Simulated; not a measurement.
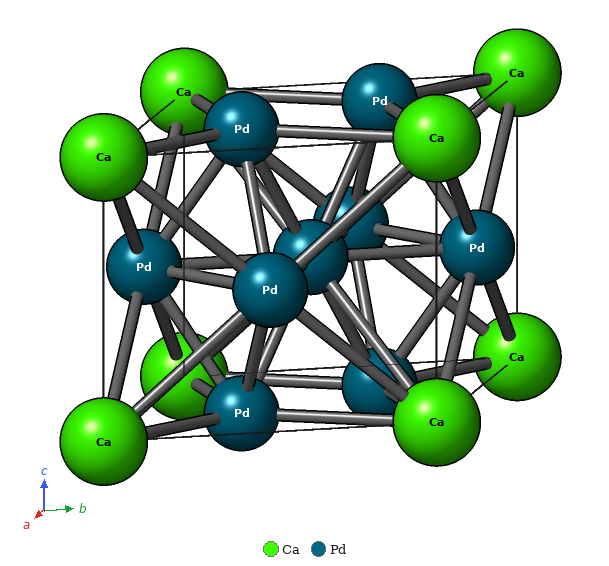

Crystal structure, ball-and-stick style, seen slightly off an axis. The outline marks the conventional unit cell. Cell: a = 5.30 Å, b = 5.30 Å, c = 4.42 Å, α = 90.00°, β = 90.00°, γ = 120.00°.

Starting structure: a structure as deposited in the Crystallography Open Database. Earlier steps of the study, as a rule a relaxation of our own, may have changed the cell and positions, so they can lie some per cent off the listed ones. A calculation with the program used it as input.

Q: Describe the arrangement of the atoms.

A: Its composition is CaPd₅. The structure has P6/mmm (No. 191) symmetry and a primitive hexagonal lattice. Structure type: CaCu₅ type. In the cell are 1 Ca, 5 Pd, which makes 1 formula unit.

The numbers come from DFT r2SCAN, scalar-relativistic, plane waves, PAW, using a 500 eV plane-wave basis, Brillouin-zone sampling on a 12×12×8 mesh, Gaussian smearing of 0.1 eV, no spin polarisation.

Q: Does it come out as a metal, or with a gap?

A: A metal: bands cross the Fermi level.

Q: How charged are the atoms, by the Bader scheme?

A: Ca +1.47 e; Pd -0.33 to -0.27 e.

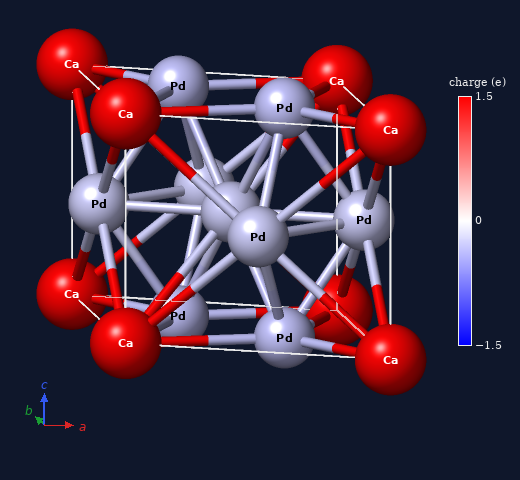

The atoms coloured by those charges. The run's cell of 6 atoms is drawn.

Q: Can this geometry be taken as optimised?

A: Yes. All forces vanish to within 0.01 eV/Å. The pressure is 0.0 GPa, close to zero.

Run time: the r2SCAN single point behind this (6 atoms in its input) took 5.1 min on one thread of Arm Neoverse V1, with a peak memory of 1.5 GiB. Launch command: `dft run input.yaml --threads 1 --pin off --max-ram 2560MiB --backend cpu --events-out ev --progress --plain --runs-dir out`. The host was shared with other jobs. The program was a development build.
